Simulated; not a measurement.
System: antifluorite-type Na₂S, space group Fm-3m, 3 atoms in the primitive cell.

```cif
data_structure
_symmetry_space_group_name_H-M 'P 1'
_symmetry_Int_Tables_number 1
_cell_length_a 4.6294
_cell_length_b 4.6294
_cell_length_c 4.6294
_cell_angle_alpha 60.000
_cell_angle_beta 60.000
_cell_angle_gamma 60.000
_cell_volume 70.16
loop_
_atom_site_label
_atom_site_type_symbol
_atom_site_fract_x
_atom_site_fract_y
_atom_site_fract_z
_atom_site_occupancy
S1 S 0.00000 0.00000 0.00000 1
Na1 Na 0.75000 0.75000 0.75000 1
Na2 Na 0.25000 0.25000 0.25000 1
```

Method: r2SCAN, built-in PAW, no spin polarisation, no spin-orbit coupling, 7×7×7 k mesh, 500 eV cutoff, Fermi-Dirac smearing of 0.05 eV.

Predict the main features of the band structure and density of states. The path is Γ–X–W–K–Γ–L–U–W–L–K|U–X.

The bands leave a gap. The gap along this path is 3.03 eV and direct: both edges lie at Γ. Three bands meet at the valence-band top at Γ: it is triply degenerate (spin aside). The top valence band spans 0.6 eV and the lowest conduction band 3.0 eV. The direct gaps are 5.26 eV at K, 3.03 eV at Γ and 5.26 eV at U.

The PAW data sets were made with another functional. LDA, GGA and most meta-GGA functionals understate gaps.

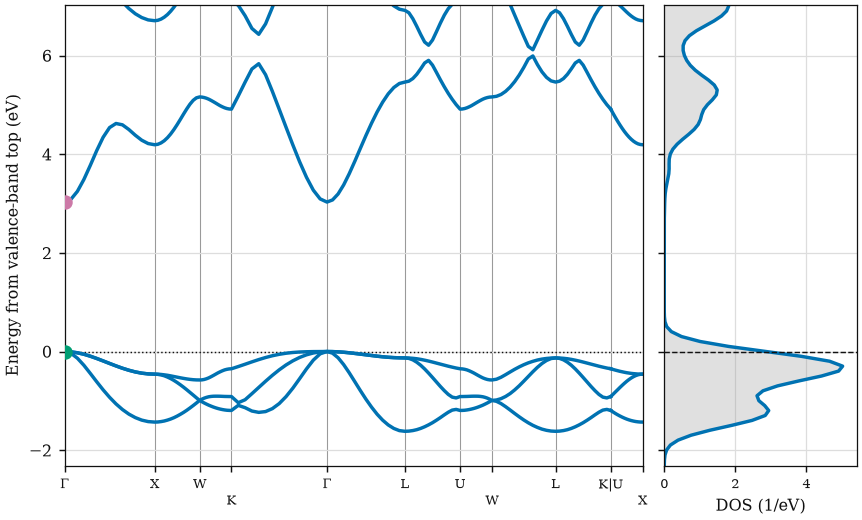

Band structure and density of states. Energies are counted from the top of the valence band. The DOS curve is built from the levels of the k mesh with Gaussians 0.55 eV wide, which also blur the band edges; ripples of that width can come from the mesh.

Time and hardware: the r2SCAN band structure behind this (3 atoms in its input) took 5.5 s on 2 threads of AMD EPYC 7R13 (Zen 3), with a peak memory of 0.57 GiB. Launch command: `dft run input.yaml --threads 2 --pin off --max-ram 5632MiB --backend cpu --events-out ev --progress --plain --runs-dir out`. The host was shared, and the program was a development build.
